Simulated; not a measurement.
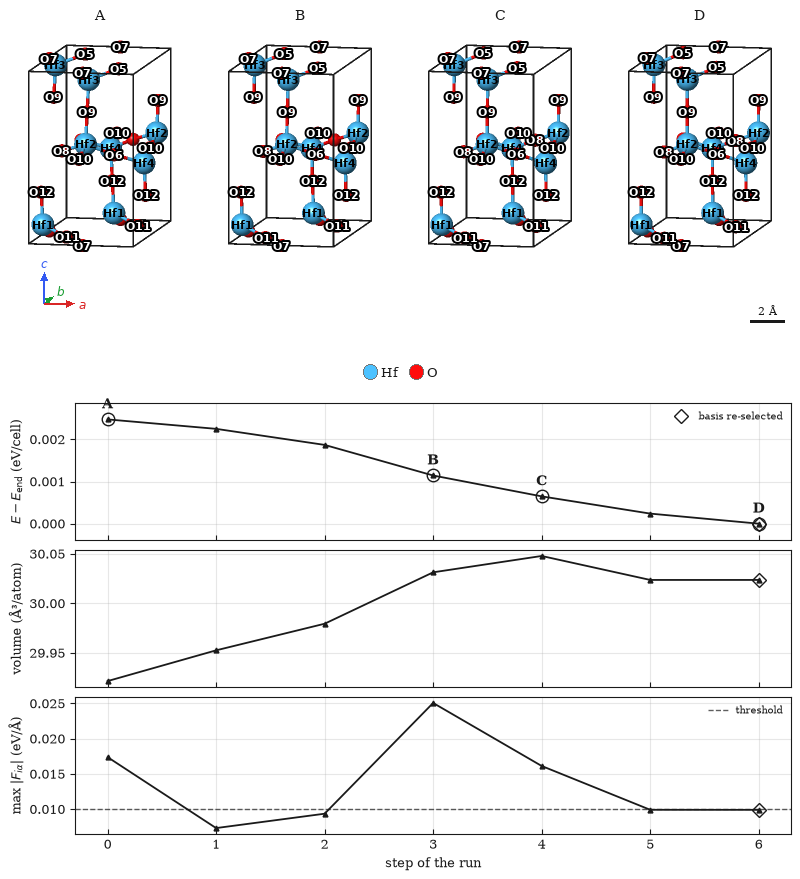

Frames of a relaxation of a crystal of HfO2 (a generated structure, set up in P2_1), marked on the history of the run. A ball-and-stick model of the conventional cell (2 times the calculation's cell), seen slightly off an axis. Lengths and directions refer to the drawn axes.

Case: Si → Hf on all its sites, cell and atoms relaxed.

Method: DFT r2SCAN, scalar-relativistic, plane waves, PAW.

The input:
```yaml
crystal:
  lattice:
    - [6.3246070518, 0.0, -0.0291964869]
    - [0.0, 10.3357340464, 0.0]
    - [-3.1371217383, 0.0, 5.5072520523]
  atoms:
    - { symbol: Hf, position: [0.6513757586, 0.938817223, 0.3331388336] }
    - { symbol: Hf, position: [0.3486242414, 0.438817223, 0.6668611664] }
    - { symbol: Hf, position: [0.318184256, 0.0636843441, 0.6667475847] }
    - { symbol: Hf, position: [0.681815744, 0.5636843441, 0.3332524153] }
    - { symbol: O, position: [0.9798523313, 0.0085252945, 0.5023106313] }
    - { symbol: O, position: [0.0201476687, 0.5085252945, 0.4976893687] }
    - { symbol: O, position: [0.4824150168, 0.0012166505, -7.98404e-05] }
    - { symbol: O, position: [0.5225347088, 0.4940068278, 0.5024648167] }
    - { symbol: O, position: [0.3334074256, 0.25125066, 0.6668091203] }
    - { symbol: O, position: [0.5175849832, 0.5012166505, 1.0000798404] }
    - { symbol: O, position: [0.4774652912, 0.9940068278, 0.4975351833] }
    - { symbol: O, position: [0.6665925744, 0.75125066, 0.3331908797] }
basis:
  ecutwfc: 500
kpoints:
  mp_grid: { grid: [4, 4, 4] }
hamiltonian:
  xc: r2scan
scf:
  occupations: { method: gaussian, width: 0.02 }
output:
  forces: true
  stress: true
  eigenvalues: true
relax:
  adjacent_minimum: "off"
  f_tol: 0.01
  max_steps: 60
  cell: { stress_tol: 0.1 }
```

Command:
```bash
dft run input.yaml --threads 2 --pin off --max-ram 5120MiB --backend cpu --events-out ev --progress --plain --runs-dir out
```

What happens along the run?

Answer. After 5 accepted moves (6 points after the start) the energy has fallen by 2.5 meV per cell of the calculation. Largest force component: 0.017 eV/Å at the start, 0.0099 eV/Å at the end. The pressure goes from 0.08 to −0.02 GPa. The SCF was repeated once at an unchanged geometry on a basis and grid sized afresh for the cell, which shifted the energy by 0.2 meV per cell of the calculation at most. The largest moves relative to the cell, 0.15 Å, are those of O5, O6, O8 and O11. O5 goes roughly along [−3 0 1]. By element the largest moves are O 0.15 Å, Hf 0.09 Å. The drawn cell changes as follows: a 6.325 → 6.344 Å (+0.3 %), b 10.985 → 10.982 Å (0.0 %), c 10.336 → 10.342 Å (+0.1 %); the volume changes by +0.3 %. Among the angles between lasting bonds that change: Hf2–O8–Hf4 175.0° → 179.8°. The space group, which depends on the tolerance, stays C222_1 (No. 20). The run took 9.1 min on 2 threads of Oxide Virtual Turin-like Processor (Zen 5) (shared host), peak memory 1.9 GiB. Energy changes below include the shifts from bases selected anew. From step 0 to 3: O atoms move most (0.07 Å), volume +0.4 %, energy −1.3 meV per cell of the calculation. From step 3 to 4: O atoms move most (0.05 Å), energy −0.5 meV per cell of the calculation. From step 4 to 6: O atoms move most (0.03 Å), energy −0.6 meV per cell of the calculation.

```csv
step,"E − E(0), meV/atom","largest force component, eV/Å","pressure, GPa","volume, Å³/atom",note
0,0.00,0.0174,0.08,29.922,
1,-0.02,0.0073,0.00,29.953,
2,-0.05,0.0094,-0.04,29.979,
3,-0.11,0.0251,-0.10,30.031,
4,-0.15,0.0161,-0.10,30.048,
5,-0.19,0.0099,-0.02,30.024,
6,-0.21,0.0099,-0.02,30.024,"same geometry, new basis"
```
